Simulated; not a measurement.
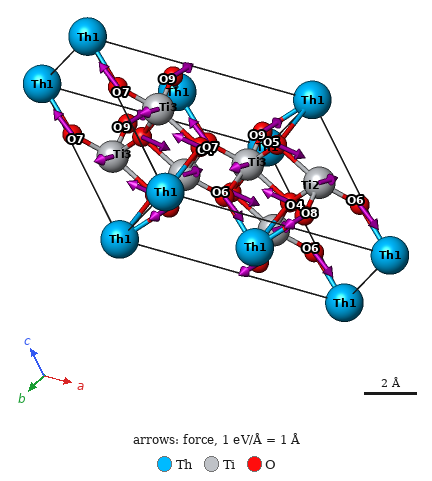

Starting geometry of solid ThTi$_{2}$O$_{6}$ (set up in C2/m) (coarse preliminary run) with the computed forces as purple arrows. The picture is a ball-and-stick view of the conventional cell (2 times the calculation's cell), seen from a free direction. Lengths and directions refer to the drawn axes.

Computed with DFT PBE, scalar-relativistic, plane waves, PAW. Settings: plane-wave cutoff 420 eV; k-point mesh 6 × 6 × 4; occupations gaussian; smearing width 0.1 eV; no spin polarisation; cell and atoms relaxed; force threshold 0.05 eV/Å; at most 80 steps.

Q: Is this structure relaxed? If not, where do the atoms go?

A: It isn't relaxed: the largest force vector, on O atoms, is 1.29 eV/Å. The final displacements follow the starting forces only in part (cosine between the two patterns 0.71). After 4 accepted moves (5 points after the start) the energy has fallen by 0.322 eV per cell of the calculation. The largest force component goes from 1.3 to 0.037 eV/Å. Pressure: −1.25 GPa at the start and −0.14 GPa at the end. At 1 point the geometry stayed and the basis and grid were re-selected for the new cell (energy shift of 4.1 meV per cell of the calculation at most each time). The largest moves relative to the cell, 0.17 Å, are those of O4 and O5. O5 goes along [3 0 1]. Largest moves by element: O 0.17 Å, Ti 0.02 Å. Th stays in place. The drawn cell changes as follows: a 9.919 → 9.941 Å (+0.2 %), b 3.862 → 3.843 Å (−0.5 %), c 7.106 → 7.076 Å (−0.4 %), β 118.8° → 119.1°; the volume changes by −0.9 %. Among the contacts that change: Th1–O4 2.990 → 2.860 Å, Ti2–O5 2.217 → 2.121 Å, Th1–O6 2.366 → 2.326 Å, Ti2–O8 1.848 → 1.884 Å. Bond angles that change, for instance: O4–Ti2–O4 161.6° → 151.4°, Ti2–O4–Ti2 161.6° → 151.4°, Th1–O4–Ti3 91.9° → 97.5°. The space group stays C2/m (No. 12). Cost: 26 s on 8 threads of Intel(R) Xeon(R) Platinum 8259CL CPU @ 2.50GHz (Skylake/Cascade Lake) (shared host), peak memory 0.83 GiB.
